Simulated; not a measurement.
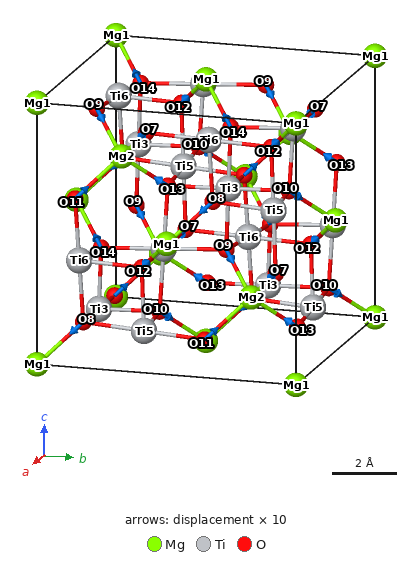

This is a relaxation of a crystal of MgTi2O4 (set up in Fd-3m) (coarse preliminary run). The starting structure is drawn; blue arrows show the displacements (the part carried along by the change of the cell is left out), 10 times their true length.

A ball-and-stick model of the conventional cell (4 times the calculation's cell), seen slightly off an axis. Lengths and directions refer to the drawn axes.

Case: Li replaced by Mg, relaxed.

Method: DFT PBE+U+D3(BJ), scalar-relativistic, plane waves, PAW.

The input:
```yaml
crystal:
  lattice:
    - [0.0, 4.2673259409, 4.2673259409]
    - [4.2673259409, 0.0, 4.2673259409]
    - [4.2673259409, 4.2673259409, 0.0]
  atoms:
    - { symbol: Mg, position: [0.0, 0.0, 0.0] }
    - { symbol: Mg, position: [0.25, 0.25, 0.25] }
    - { symbol: Ti, position: [0.625, 0.625, 0.625], spin: 0.78 }
    - { symbol: Ti, position: [0.125, 0.625, 0.625], spin: 0.78 }
    - { symbol: Ti, position: [0.625, 0.625, 0.125], spin: 0.78 }
    - { symbol: Ti, position: [0.625, 0.125, 0.625], spin: 0.78 }
    - { symbol: O, position: [0.3871104227, 0.3871104227, 0.3871104227] }
    - { symbol: O, position: [0.4113312681, 0.8628895773, 0.8628895773] }
    - { symbol: O, position: [0.3871104227, 0.3871104227, 0.8386687319] }
    - { symbol: O, position: [0.8628895773, 0.4113312681, 0.8628895773] }
    - { symbol: O, position: [0.8386687319, 0.3871104227, 0.3871104227] }
    - { symbol: O, position: [0.8628895773, 0.8628895773, 0.8628895773] }
    - { symbol: O, position: [0.3871104227, 0.8386687319, 0.3871104227] }
    - { symbol: O, position: [0.8628895773, 0.8628895773, 0.4113312681] }
basis:
  ecutwfc: 420
kpoints:
  mp_grid: { grid: [4, 4, 4] }
hamiltonian:
  xc: pbe
  dispersion: d3bj
  hubbard: { sites: [{ species: Ti, l: d, u_eff: 4.0 }] }
scf:
  occupations: { method: gaussian, width: 0.1 }
output:
  forces: true
  stress: true
  eigenvalues: true
  populations: true
magnetization:
  spin_polarized: true
relax:
  adjacent_minimum: "off"
  f_tol: 0.0325
  max_steps: 70
  cell: { stress_tol: 0.24 }
```

Command:
```bash
dft run input.yaml --threads 2 --pin off --max-ram 5120MiB --backend cpu --events-out ev --progress --plain --runs-dir out
```

Atoms of which element are displaced furthest, and by how much?

Answer. Oxygen: up to 0.062 Å, against 0.000 Å for titanium.

Describe the change and its energy.

Answer. The energy falls by 38.5 meV per atom in 3 accepted moves (4 points after the start). The largest force component goes from 1 to 0.00087 eV/Å. Pressure: 8.91 GPa at the start and 0.19 GPa at the end. The SCF was repeated once at an unchanged geometry on a basis and grid sized afresh for the cell, which shifted the energy by 1.3 meV per atom at most. The largest moves relative to the cell, 0.062 Å, are those of 8 atoms (O7, O8, O9, O10 and others). O10 goes along [−1 1 −1]. Ti and Mg stay in place. Cell: a = b = c 8.535 → 8.611 Å (+0.9 %). Volume +2.7 %. Among the contacts that change: Ti3–O10 2.036 → 2.087 Å, Mg1–O10 2.027 → 1.983 Å, Ti3–Ti4 3.017 → 3.045 Å. Bond angles that change, for instance: O8–Ti3–O10 84.0° → 86.2°, O8–Ti3–O9 96.0° → 93.8°. The space group stays Fd-3m (No. 227). The run may lie on a higher electronic state than the lowest, so the end point isn't shown to be the ground-state structure. The run took 55 s on 2 threads of Intel(R) Xeon(R) Platinum 8259CL CPU @ 2.50GHz (Skylake/Cascade Lake), on a shared host, peak memory 0.76 GiB.
